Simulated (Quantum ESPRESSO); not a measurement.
## Energy of CoO along an even scaling of the cell

System: CoO (Fm-3m, 2 atoms in the cell).
Method: Kohn-Sham DFT of a periodic cell, rev-vdW-DF2, PseudoDojo 0.4.1 SR PBE standard, spin-polarised (Quantum ESPRESSO 7.5).

The 7 runs differ only in the geometry, by an even scaling of the cell at fixed fractional positions. The structure derives from an entry of the Crystallography Open Database.

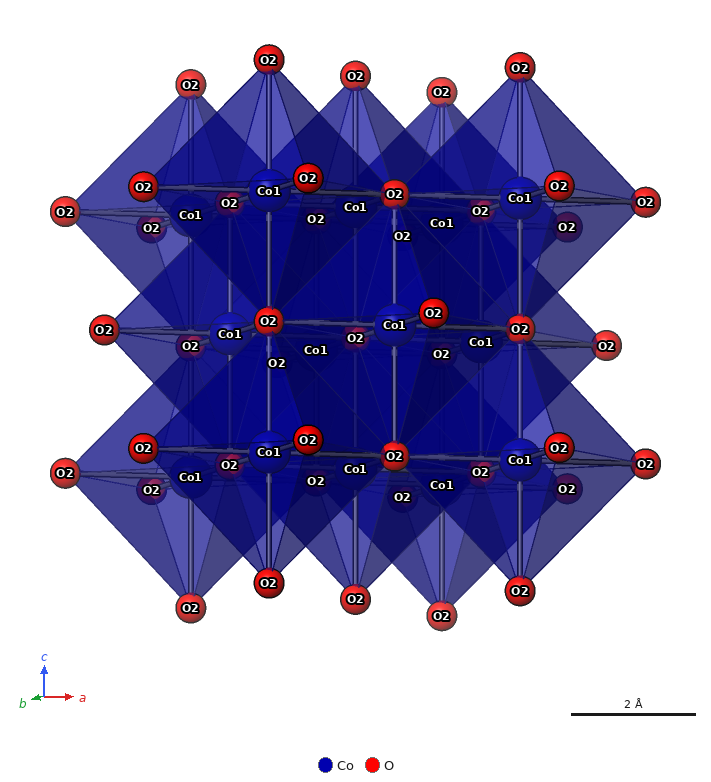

Figure 1. The structure of run 4 (polyhedral view of the cell 4 times as large as that of the calculation, set on its symmetry axes, seen at an oblique angle; polyhedra are completed across the faces of the cell; atoms are numbered from 1 in the order of the input).

### Input of run 4
```
&CONTROL
  calculation = 'scf'
  prefix = 'pwscf'
  outdir = './tmp'
  pseudo_dir = './pseudo'
  tprnfor = .true.
  tstress = .true.
  disk_io = 'nowf'
/
&SYSTEM
  ibrav = 0
  nat = 2
  ntyp = 2
  ecutwfc = 96
  nbnd = 21
  input_dft = 'vdw-df2-b86r'
  occupations = 'smearing'
  smearing = 'fd'
  degauss = 0.00367493
  nspin = 2
  starting_magnetization(1) = 0.1176
  starting_magnetization(2) = 0
/
&ELECTRONS
  conv_thr = 4d-10
  electron_maxstep = 120
  mixing_beta = 0.3
/
ATOMIC_SPECIES
Co    58.9332 Co.upf
O     15.9990 O.upf
CELL_PARAMETERS angstrom
   0.0000000000    2.1315000000    2.1315000000
   2.1315000000    0.0000000000    2.1315000000
   2.1315000000    2.1315000000    0.0000000000
ATOMIC_POSITIONS crystal
Co     0.0000000000    0.0000000000    0.0000000000
O      0.5000000000    0.5000000000    0.5000000000
K_POINTS automatic
9 9 9 0 0 0
```

Command:
```bash
OMP_NUM_THREADS=1 pw.x -in pw.in > pw.out
```

Run 5 differs from it as follows:
```diff
-   0.0000000000    2.1315000000    2.1315000000
-   2.1315000000    0.0000000000    2.1315000000
-   2.1315000000    2.1315000000    0.0000000000
+   0.0000000000    2.1456163054    2.1456163054
+   2.1456163054    0.0000000000    2.1456163054
+   2.1456163054    2.1456163054    0.0000000000
```

### Results, with one run withheld

```csv
run,volume per atom (Å³),"free energy per atom, from the lowest run given (meV)",pressure (GPa)
1,9.103,0.26,2.20
2,9.297,0.00,−1.76
3,9.490,4.16,−5.11
4,9.684,12.05,−7.98
5,9.878,?,?
6,10.071,37.60,−13.19
7,10.265,54.93,−15.59
```

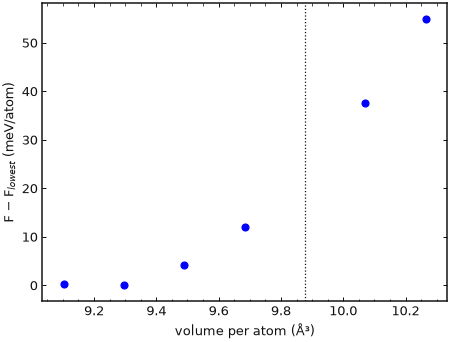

Figure 2. Free energy per atom of the runs given; the dotted line marks run 5.

Fit the runs given and predict run 5.

A cubic polynomial in V^(−2/3) (the Birch–Murnaghan form), fitted to the 6 runs given, misses them by at most 0.08 meV per atom. With x = V^(−2/3) − 0.22082 Å⁻², it reads F = 9.7617 − 2972.7 x + 2.1778e+05 x² − 61692 x³ (meV per atom). At run 5 it gives 23.32 meV per atom, and the run itself gives 23.25. The slope of the fit gives a pressure −dF/dV of −10.68 GPa there, and the run prints −10.62 GPa. The two needn't agree exactly: the fit is approximate, and the printed stress carries an error of its own. The fit has its minimum at 9.206 Å³ per atom, where V d²F/dV² gives 174 GPa: the bulk modulus at this level, since symmetry fixes the shape and the positions.

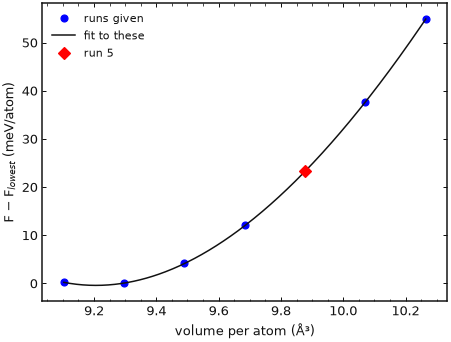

Figure 3. The fit and the withheld run.

### Some lines of the output (run 5)
```
[...]
     total energy              =    -338.49713879 Ry
     total energy              =    -338.49964244 Ry
     total energy              =    -338.50063546 Ry
     total energy              =    -338.50053053 Ry
     total energy              =    -338.50075817 Ry
     total energy              =    -338.50078643 Ry
     total energy              =    -338.50079110 Ry
     total energy              =    -338.50079384 Ry
     total energy              =    -338.50079388 Ry
     the Fermi energy is    13.4862 ev
!    total energy              =    -338.50079388 Ry
     The total energy is F=E-TS. E is the sum of the following terms:
     Computing stress (Cartesian axis) and pressure
          total   stress  (Ry/bohr**3)                   (kbar)     P=     -106.19
```

Notes: Also noted for this run: potentials made for another functional. Points of doubt noted for this run: potentials made for another functional.

Run times: 7 timed runs behind this (rev-vdW-DF2 single point; inputs of 2 atoms) needed 2.1 to 2.4 min of wall time each (median 2.2 min), on one thread of Arm Neoverse V1. The hosts were shared with other jobs, which can slow a run.
